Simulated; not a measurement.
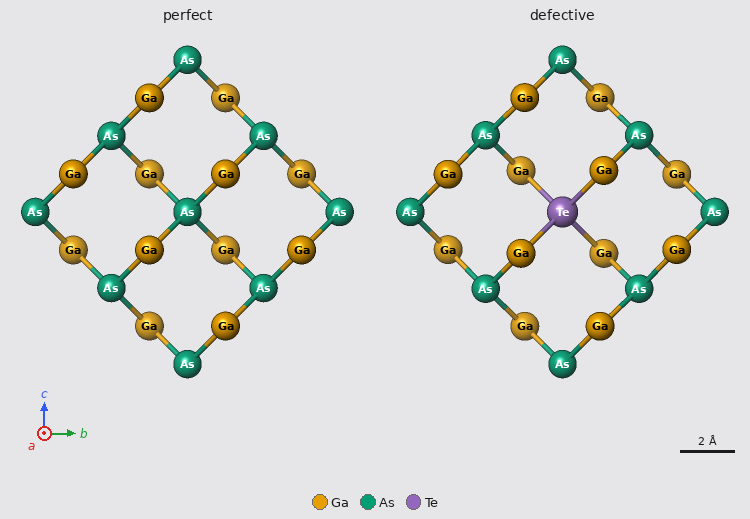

Left: perfect GaAs. Right: the same region with one point defect, after relaxing the atoms in a supercell of 32 sites. A ball-and-stick model of the atoms within 6.0 Å of one point, in a slice 5.0 Å thick across the line of sight, seen along the a axis.

Level of theory: DFT PBEsol, scalar-relativistic, plane waves, PAW. Settings: plane-wave cutoff 420 eV; k-point mesh 3 × 3 × 3; occupations gaussian; smearing width 0.02 eV; collinear spin. The cell is small and the k-mesh coarse, so the numbers are rough. The axes drawn are those of the host's conventional cell.

### Which defect is it?

An arsenic atom is replaced by tellurium.

The charge state of the cell is 0.

### What does the relaxation do around it?

In the host the As atom has 4 Ga at 2.45 Å; the Te atom ends with 4 Ga at 2.67 Å. Of the host's atoms, a gallium atom moves furthest from its site, by 0.22 Å.

Wall time of the runs with 32 atoms in the input, where recorded: PBEsol single point, 45 s; PBEsol relaxation, 24 min. They ran on 4 threads of Arm Neoverse V2. The times give a sense of scale, and aren't a controlled comparison. The machines were shared, and the program was a development build.
